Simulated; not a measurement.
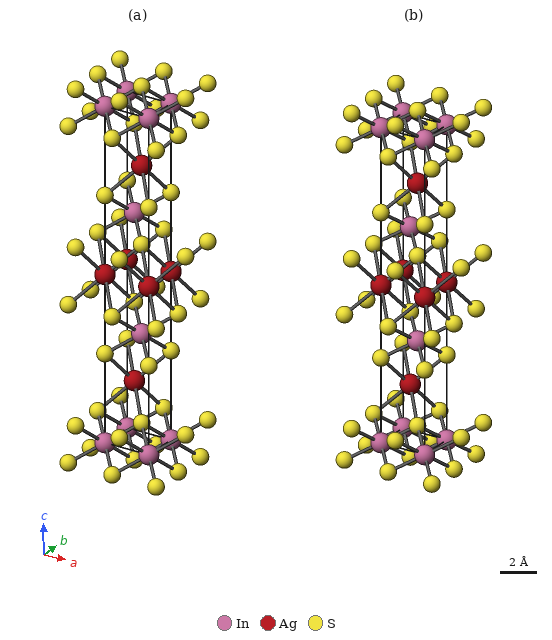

Left: a symmetric starting cell of InAgS₂. Right: the same structure after one change, at the same scale. A ball-and-stick model of the conventional cell (3 times the calculation's cell), seen slightly off an axis. Lengths and directions refer to the drawn axes.

Level of theory: DFT PBEsol, scalar-relativistic, plane waves, PAW. Settings: plane-wave cutoff 420 eV; k-point mesh 12 × 12 × 12; occupations gaussian; smearing width 0.05 eV; no spin polarisation.

> Which change leads from the left to the right?

The cell is strained by −6.4 % along c and −0.4 % across it (volume −7.1 %) and the S atoms are displaced by 0.08 Å relative to the cell. No relaxation follows. The starting cell wasn't computed here and needn't be at equilibrium, so pressure and forces aren't due to the change alone.

> What does the change do?

The pressure is 13.5 GPa (not all of it need come from the change, since the unchanged cell can be under pressure at this level too). The principal stresses (compression positive) are 13.2 GPa along c and 13.6 GPa across it. The largest forces, 3.4 eV/Å, act on 2 S atoms of the calculation's cell. The forces point straight back along the displacements (cosine −1.00). Among the bonded contacts that change: In–S 2.542 → 2.454 Å, Ag–S 2.888 → 2.854 Å. The space group stays R-3m (No. 166).

Timing: the PBEsol single point behind this (4 atoms in its input) took 6 s of wall time on one thread (processor not recorded). The program was a development build.
